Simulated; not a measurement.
Given this structure:

```
CELL_PARAMETERS angstrom
4.28930 0.00000 0.00000
-2.14465 3.71464 0.00000
0.00000 0.00000 24.63778
ATOMIC_POSITIONS crystal
Ge 0.00000 0.00000 0.50000
Sb 0.66667 0.33333 0.91977
Sb 0.33333 0.66667 0.35097
Sb 0.33333 0.66667 0.08023
Sb 0.66667 0.33333 0.64903
Te 0.33333 0.66667 0.85085
Te 0.66667 0.33333 0.14915
Te 0.00000 0.00000 0.71772
Te 0.66667 0.33333 0.43205
Te 0.33333 0.66667 0.56795
Te 0.00000 0.00000 0.00000
Te 0.00000 0.00000 0.28228
```

> Say what kind of structure these coordinates give.

The stoichiometry is GeSb4Te7. The structure has P-3m1 (No. 164) symmetry and a primitive hexagonal lattice. With Z = 1, the cell contains 1 Ge, 4 Sb, 7 Te. About every Ge there are six Te in an octahedral arrangement at 2.99 Å. The Sb atoms are each bonded to six Te in a distorted octahedral arrangement at 3.00 to 3.18 Å. The coordination, counted out to bonding distance, is Te 3 to 6 (mean 4.3). The contacts within bonding distance build GeSb2Te4 and Sb2Te3 layers parallel to (001).

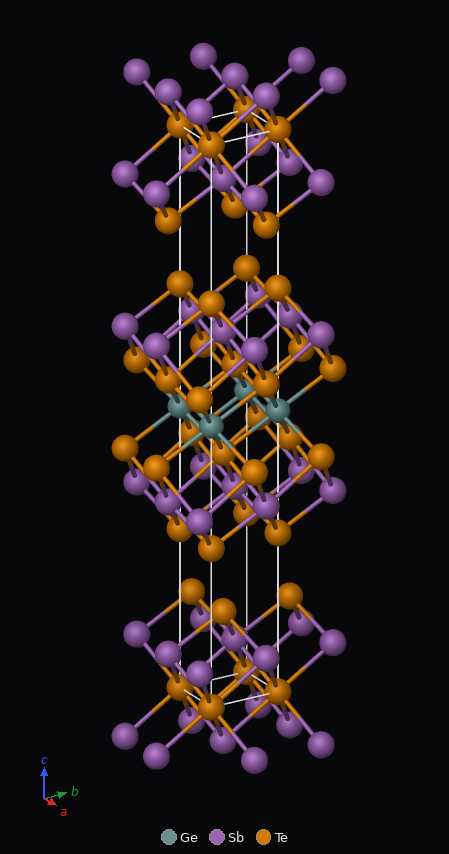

This ball-and-stick model is shown slightly off an axis. The parallelepiped is the conventional unit cell. The bonded neighbours beyond the faces are included.

The initial geometry was a structure listed in the Materials Project. The atoms were relaxed in a fixed cell with DFT PBEsol, scalar-relativistic, plane waves, PAW.

A run of the PBEsol relaxation behind this (12 atoms in its input) took 2.7 min (wall time) on 2 threads of Intel Xeon 6975P-C (Granite Rapids), with a peak memory of 1.6 GiB. The command was `dft run input.yaml --threads 2 --pin off --max-ram 5120MiB --backend cpu --events-out ev --progress --plain --runs-dir out`. The host was shared, and the program was a development build.
